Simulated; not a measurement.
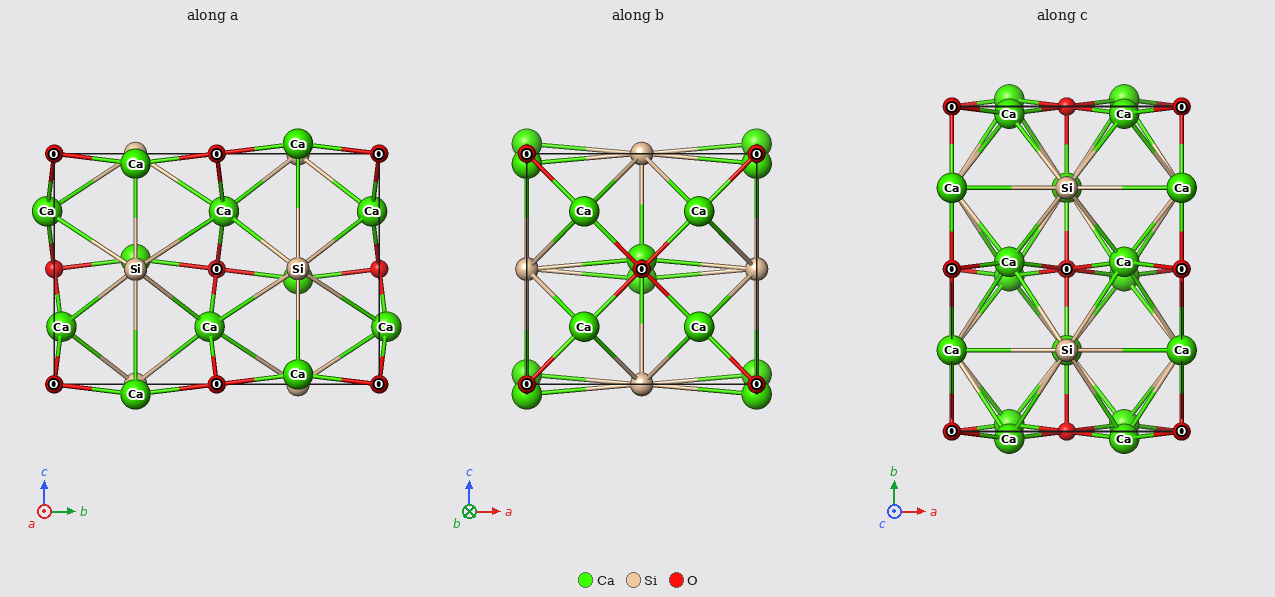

Crystal structure, ball-and-stick style, seen along the a axis, along the b axis and along the c axis. The lines enclose the conventional unit cell; boundary atoms appear with their images.

Edges and angles: a = 6.67 Å, b = 9.43 Å, c = 6.69 Å, α = 90.00°, β = 90.00°, γ = 90.00°.

Connected in the drawing: Ca–O up to 2.99 Å, Ca–Si up to 3.73 Å (cut-off distances).

The composition is Ca3SiO.

Question: State the lattice type.

Answer: Body-centred orthorhombic.

Question: State the space group and its number.

Answer: Imma (No. 74), with Ca on 4e, Ca on 8g, Si on 4e and O on 4a.

Question: What is the coordination of O?

Answer: Each O has six Ca in an octahedral arrangement at about 2.4 Å.

Question: How far does the bonding extend?

Answer: The bonds build a three-dimensional framework.

The model was built from a structure listed in the Materials Project. The structure drawn was relaxed with DFT PBE, scalar-relativistic, plane waves, PAW.

The PBE cell relaxation behind this (10 atoms in its input) took 6.6 min (wall time) on one thread of Arm Neoverse V1, with a peak memory of 0.92 GiB. The host was shared with other jobs. The program was a development build.
